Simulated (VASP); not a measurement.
System: AlB2-type ZrB2, space group P6/mmm (No. 191), 3 atoms in the cell.

```cif
data_structure
_symmetry_space_group_name_H-M 'P 1'
_symmetry_Int_Tables_number 1
_cell_length_a 3.1650
_cell_length_b 3.1650
_cell_length_c 3.5200
_cell_angle_alpha 90.000
_cell_angle_beta 90.000
_cell_angle_gamma 120.000
_cell_volume 30.54
loop_
_atom_site_label
_atom_site_type_symbol
_atom_site_fract_x
_atom_site_fract_y
_atom_site_fract_z
_atom_site_occupancy
Zr1 Zr 0.00000 0.00000 0.00000 1
B1 B 0.33333 0.66667 0.50000 1
B2 B 0.66667 0.33333 0.50000 1
```

Method: PBE, VASP PAW PBE potentials, release 64 (Zr_sv, B), no spin polarisation, no spin-orbit coupling, 12×12×9 k mesh in the self-consistent step, 520 eV cutoff, Fermi-Dirac smearing of 0.05 eV (VASP).

What does the calculation give for the electronic structure?

It is a metal. The density of states is about 0.28 per eV and cell at the Fermi level (mean within 0.1 eV) and changes fast nearby: within 0.3 eV it runs from 0.13 to 0.49 per eV and cell. By projected weight, the states within 0.3 eV of the Fermi level are Zr d (76 %) and B p (23 %). The tallest peak in the window is at −3.4 eV; by projected weight it is B p (58 %) and Zr d (33 %).

The density of states was taken on a 18×18×14 mesh with the tetrahedron method.

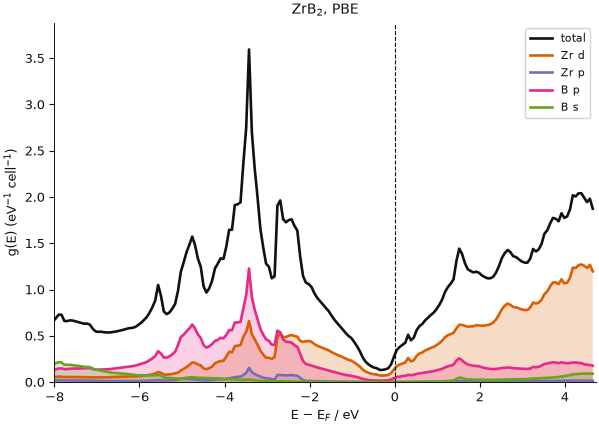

Density of states. Energies are counted from the Fermi level. The partial curves are projected inside the PAW spheres; the rest of the total lies in parts that aren't drawn and between the spheres.

Cost: the VASP run behind this (3 atoms in its input) took 35 s (wall time) on one MPI rank of Intel Xeon 6975P-C (Granite Rapids). Launch command: `mpirun -np 1 vasp_std > vasp.out`. The host was shared, so the time is rough.
